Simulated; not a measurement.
A series of calculations on ZrN

Part 1: Vibrations

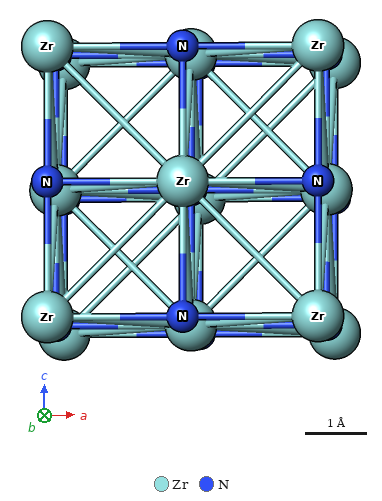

Lattice vibrations of crystalline ZrN relaxed at 5 GPa, space group Fm-3m (No. 225), at the zone centre. Style: ball-and-stick. Shown: the conventional cell (4 times the calculation's cell), from a free direction. Lengths and directions refer to the drawn axes.

Method: DFT LDA, scalar-relativistic, plane waves, PAW. Settings: plane-wave cutoff 420 eV; k-point mesh 16 × 16 × 16; occupations fermi dirac; smearing width 0.15 eV; target pressure 5 GPa; no spin polarisation.

The frequencies depend somewhat on the k-mesh and the smearing.

> Give the spectrum at this point.

The calculation's cell holds 2 atoms, so there are 3 optical modes, in 1 level. The optical modes span T₁u. No level is unstable.

```json
{"level": "1", "symmetry": "T₁u", "frequency (cm⁻¹)": "528", "activity": "infrared-active"}
```

In this calculation the crystal has no gap, so free carriers would screen its infrared response.

The modes drawn as arrows (one member of each degenerate set):

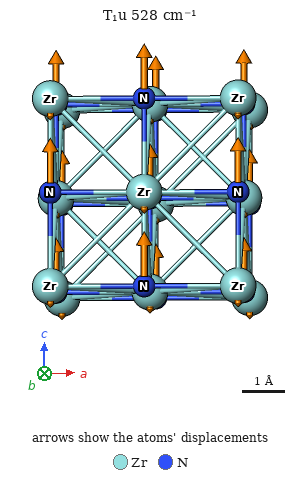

Part 2: Vibrations

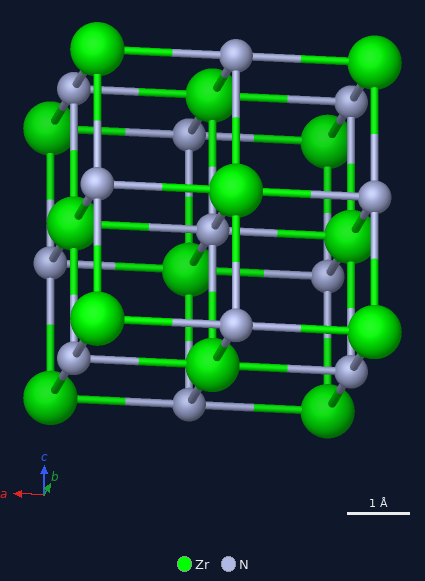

Normal modes of solid ZrN at 1.02 times its rest volume, at the zone centre. A ball-and-stick model of the conventional cell (4 times the calculation's cell), seen from a free direction. Lengths and directions refer to the drawn axes.

Theory: DFT LDA, scalar-relativistic, plane waves, PAW.

Input file:
```yaml
crystal:
  lattice:
    - [0.0, 2.2776766036, 2.2776766036]
    - [2.2776766036, 0.0, 2.2776766036]
    - [2.2776766036, 2.2776766036, 0.0]
  atoms:
    - { symbol: Zr, position: [0.0, 0.0, 0.0] }
    - { symbol: "N", position: [0.5, 0.5, 0.5] }
basis:
  ecutwfc: 420
kpoints:
  mp_grid: { grid: [16, 16, 16] }
hamiltonian:
  xc: lda
scf:
  occupations: { method: fermi_dirac, width: 0.15 }
output:
  eigenvalues: true
phonons:
  method: dfpt
  eigenvectors: true
```

Launched with:
```bash
dft run input.yaml --threads 1 --pin off --max-ram 3072MiB --backend cpu --events-out ev --progress --plain --runs-dir out
```

The frequencies depend somewhat on the k-mesh and the smearing.

**Which optical modes does it have, at what frequencies, and is it stable there?**

The calculation's cell holds 2 atoms, so there are 3 optical modes, in 1 level. The optical modes span T₁u. No level is unstable.

```
level  symmetry  frequency (cm⁻¹)         activity
    1       T₁u               492  infrared-active
```

In this calculation the crystal has no gap, so free carriers would screen its infrared response.

The modes drawn as arrows (one member of each degenerate set):

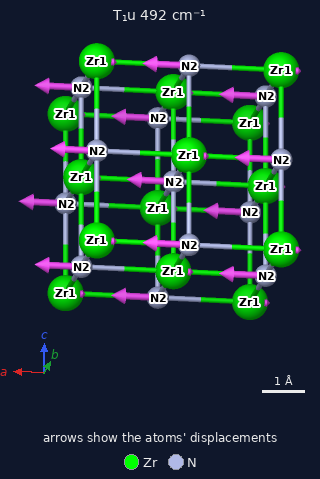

Part 3: One mode

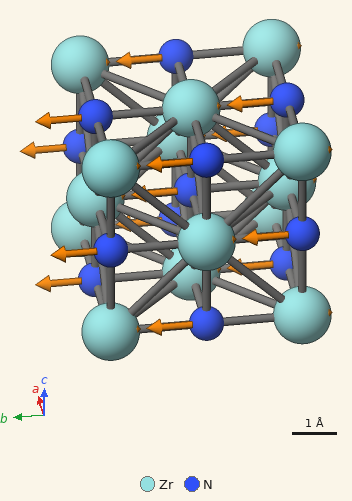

One vibrational mode of solid ZrN relaxed at 11 GPa at the zone centre. The orange arrows give the relative displacements of the atoms. Style: ball-and-stick. Shown: the conventional cell (4 times the calculation's cell), from a free direction. Lengths and directions refer to the drawn axes.

Level of theory: DFT LDA, scalar-relativistic, plane waves, PAW. Set-up: plane-wave cutoff 420 eV; k-point mesh 16 × 16 × 16; occupations fermi dirac; smearing width 0.15 eV; target pressure 11 GPa; no spin polarisation.

The frequencies depend somewhat on the k-mesh and the smearing.

Q: What mode is this, and where does it lie in the spectrum?

A: This is the T₁u mode (triply degenerate; one member of the set is drawn) at 547 cm⁻¹, the only optical level, infrared-active by symmetry. The N sublattice moves against the Zr sublattice, along b; it stretches short N–Zr bonds (2.24 Å); the kinetic energy is shared as N 87 %, Zr 13 %. In this calculation the crystal has no gap, so free carriers would screen its infrared response.

Part 4: One mode

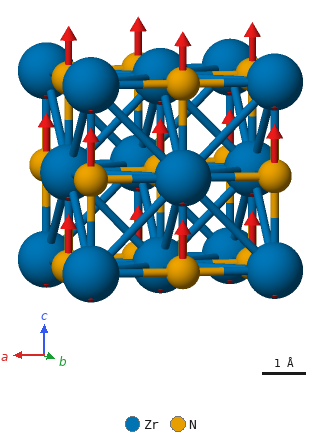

One vibrational mode of a crystal of ZrN relaxed at 9 GPa at the zone centre. The red arrows are the displacements of the atoms (eigenvector over the root of the mass), of arbitrary overall length and sign. Style: ball-and-stick. Shown: the conventional cell (4 times the calculation's cell), from a free direction. Lengths and directions refer to the drawn axes.

Computed with an electronic-structure code, DFT LDA, scalar-relativistic, plane waves, PAW. Settings: plane-wave cutoff 420 eV; k-point mesh 16 × 16 × 16; occupations fermi dirac; smearing width 0.15 eV; target pressure 9 GPa; no spin polarisation.

The frequencies depend somewhat on the k-mesh and the smearing.

Q: Give the symmetry, activity and frequency of this mode.

A: This is the T₁u mode (triply degenerate; one member of the set is drawn) at 16.2 THz, the only optical level, infrared-active by symmetry. The N sublattice moves against the Zr sublattice, along c; it stretches short N–Zr bonds (2.24 Å); the kinetic energy is shared as N 87 %, Zr 13 %. In this calculation the crystal has no gap, so free carriers would screen its infrared response.

Part 5: Softest mode

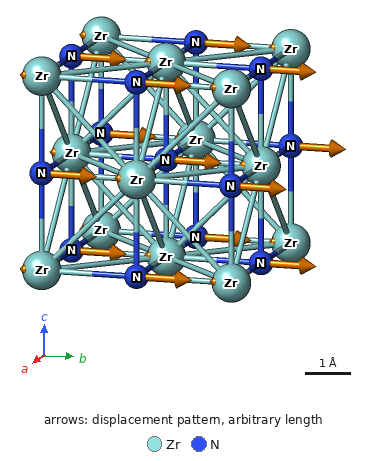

The lowest optical mode of a crystal of ZrN relaxed at 22 GPa, space group Fm-3m (No. 225), at the zone centre. The orange arrows are the displacements of the atoms (eigenvector over the root of the mass), of arbitrary overall length and sign. The picture is a ball-and-stick view of the conventional cell (4 times the calculation's cell), seen slightly off an axis. Lengths and directions refer to the drawn axes.

Level of theory: DFT LDA, scalar-relativistic, plane waves, PAW. (plane-wave cutoff 420 eV; k-point mesh 16 × 16 × 16; occupations fermi dirac; smearing width 0.15 eV; target pressure 22 GPa; no spin polarisation)

The frequencies depend somewhat on the k-mesh and the smearing.

> Is this crystal at a minimum with respect to the drawn distortion?

Yes: this softest mode has a real frequency, and so have all others here. That speaks for this wave vector alone: the rest of the zone isn't judged here. This is the T₁u mode (triply degenerate; one member of the set is drawn) at 579 cm⁻¹, the only optical level, infrared-active by symmetry. The N sublattice moves against the Zr sublattice, along b; it stretches short N–Zr bonds (2.21 Å); the kinetic energy is shared as N 87 %, Zr 13 %. In this calculation the crystal has no gap, so free carriers would screen its infrared response.

Timing: 5 timed runs behind this (LDA phonon) needed 9.6 to 34 s of wall time each (median 29 s), on one thread of AMD EPYC 9R45 (Zen 5) or Intel Xeon Platinum 8259CL (Skylake/Cascade Lake). The hosts were shared with other jobs. The program was a development build.
